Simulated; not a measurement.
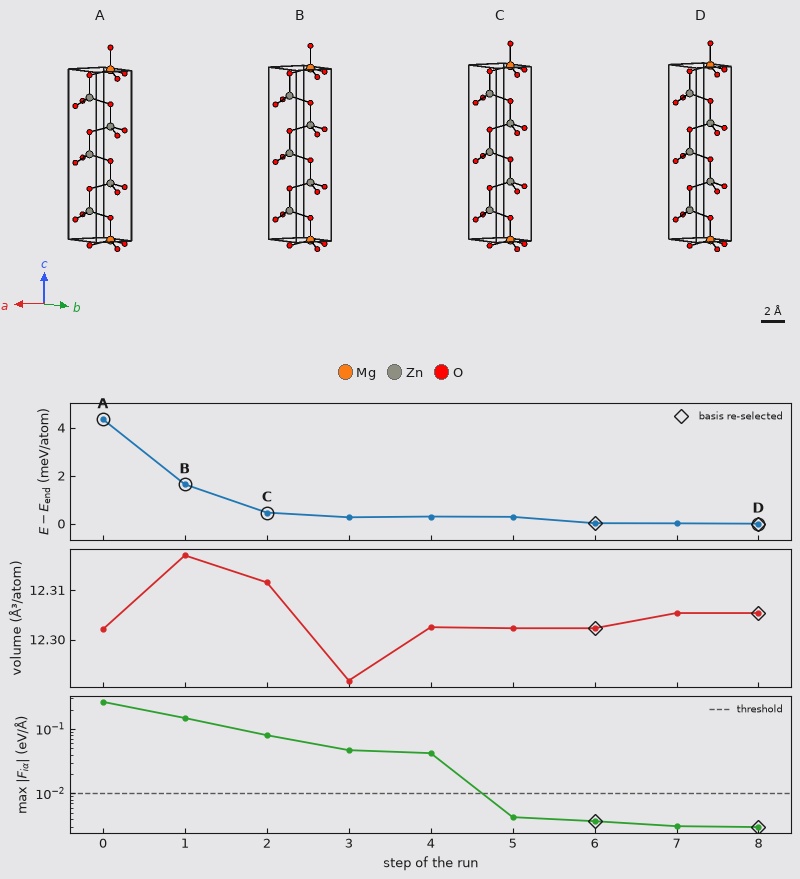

Frames of a relaxation of a crystal of MgZn5O6 (set up in P3m1), marked on the history of the run. A ball-and-stick model of the cell of the calculation, seen from a free direction.

Case: superlattice of 1 and 5 planes along [0 0 1].

The calculation used DFT PBE, scalar-relativistic, plane waves, PAW. Set-up: plane-wave cutoff 420 eV; k-point mesh 12 × 12 × 2; occupations gaussian; smearing width 0.02 eV; no spin polarisation; cell and atoms relaxed; force threshold 0.01 eV/Å; at most 45 steps.

**What happens along the run?**

The largest move relative to the cell is that of an O atom, 0.062 Å along −c. By element the largest moves are O 0.062 Å, Zn 0.053 Å, Mg 0.003 Å. The drawn cell changes at constant volume: a = b 3.326 → 3.285 Å (−1.2 %), c 15.406 → 15.798 Å (+2.5 %). Near-neighbour distances that change, for instance: Mg–O 1.999 → 1.984 Å, Mg–O 2.014 → 2.001 Å, O–Zn 2.014 → 2.002 Å. Bond angles that change, for instance: O–Zn–O 106.1° → 108.9°, Mg–O–Zn 106.1° → 108.9°, O–Zn–O 112.6° → 110.0°. The space group stays P3m1 (No. 156). After 6 accepted moves (8 points after the start) the energy has fallen by 4.4 meV per atom. The largest force component goes from 0.26 to 0.003 eV/Å. Pressure: −0.20 GPa at the start and 0.00 GPa at the end. At 2 points the geometry stayed and the basis and grid were re-selected for the new cell (energy shift of 0.3 meV per atom at most each time). Energy changes below include the shifts from bases selected anew. From step 0 to 1: an O atom moves most (0.03 Å), volume +0.1 %, energy −2.7 meV per atom. From step 1 to 2: an O atom moves most (0.03 Å), energy −1.2 meV per atom. From step 2 to 8: energy −0.5 meV per atom.

```
step  E − E(0), meV/atom  largest force component, eV/Å  pressure, GPa  volume, Å³/atom                      note
   0                0.00                         0.2634          -0.20           12.302                          
   1               -2.71                         0.1478          -0.26           12.317                          
   2               -3.89                         0.0800          -0.12           12.312                          
   3               -4.08                         0.0468           0.10           12.292                          
   4               -4.05                         0.0421          -0.01           12.302                          
   5               -4.07                         0.0043          -0.01           12.302                          
   6               -4.33                         0.0037           0.02           12.302  same geometry, new basis
   7               -4.34                         0.0031           0.00           12.305                          
   8               -4.35                         0.0030           0.00           12.305  same geometry, new basis
```

Timing: the PBE cell relaxation behind this (12 atoms in its input) took 3.5 min (wall time) on 2 threads of Arm Neoverse V1, with a peak memory of 0.59 GiB. Launch command: `dft run input.yaml --threads 2 --pin off --max-ram 5120MiB --backend cpu --events-out ev --progress --plain --runs-dir out`. The host was shared with other jobs. The program was a development build.
